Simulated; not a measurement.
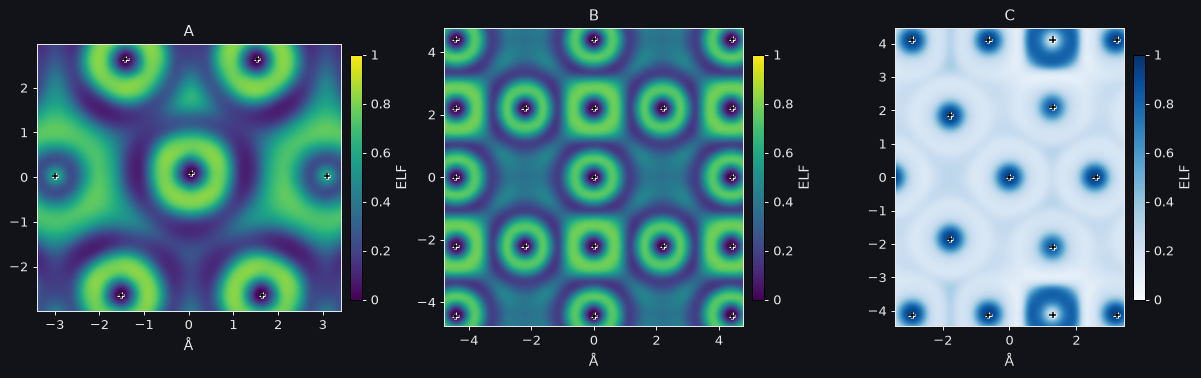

The electron localisation function of 3 systems, each on a plane through atoms (crosses mark nuclei in the plane).

Theory: DFT r2SCAN, scalar-relativistic, plane waves, PAW.

System 1: Zr3Si, the (001) plane of the conventional cell. Space group P6₃/mmc; a cell that goes back to a database of computed crystals (as listed there, or changed since), not necessarily the ambient phase.

```yaml
crystal:
  lattice:
    - [6.09833, 0.00000, 0.00000]
    - [-3.04917, 5.28131, 0.00000]
    - [0.00000, 0.00000, 4.94702]
  atoms:
    - { symbol: Zr, position: [0.34523, 0.17262, 0.75000] }
    - { symbol: Zr, position: [0.82738, 0.17262, 0.75000] }
    - { symbol: Zr, position: [0.82738, 0.65477, 0.75000] }
    - { symbol: Zr, position: [0.65477, 0.82738, 0.25000] }
    - { symbol: Zr, position: [0.17262, 0.82738, 0.25000] }
    - { symbol: Zr, position: [0.17262, 0.34523, 0.25000] }
    - { symbol: Si, position: [0.66667, 0.33333, 0.25000] }
    - { symbol: Si, position: [0.33333, 0.66667, 0.75000] }
```

System 2: Cu8O, the (011) plane of the conventional cell. Space group Cmmm; a cell that goes back to a database of computed crystals (as listed there, or changed since), not necessarily the ambient phase; computed without spin polarisation.

System 3: Ta4C3, the (010) plane of the conventional cell. Space group Pm-3m; a cell that goes back to a database of computed crystals (as listed there, or changed since), not necessarily the ambient phase.

Question: Which map belongs to which system?

Answer: Panel A is system 1, Zr3Si: the plane holds Zr and Si. Zr–Zr (2.94 Å): the ELF is about 0.20 at the midpoint; no localised pair shows between them. Panel B is system 3, Ta4C3: the plane holds Ta and C. Ta–C (2.21 Å): the ELF peaks at about 0.80 in the valence shell of C, 0.7 Å from its nucleus, and is about 0.20 at the midpoint. Panel C is system 2, Cu8O: the plane holds Cu and O. Cu–O (1.92 Å): the ELF peaks at about 0.80 in the valence shell of O, 0.6 Å from its nucleus, and is about 0.15 at the midpoint; no localised pair shows between them.

Wall-clock times: r2SCAN cell relaxation (2 runs, 7 to 8 atoms), 29 to 92 s each; r2SCAN single point (9 atoms), 2.3 min. They ran on 2 threads of virtual AMD Turin (Zen 5). Launch command: `dft run input.yaml --threads 2 --pin off --max-ram 5120MiB --backend cpu --events-out ev --progress --plain --runs-dir out`. Each time covers all that its run computed. The hosts were shared, so the times are rough. The program was a development build.
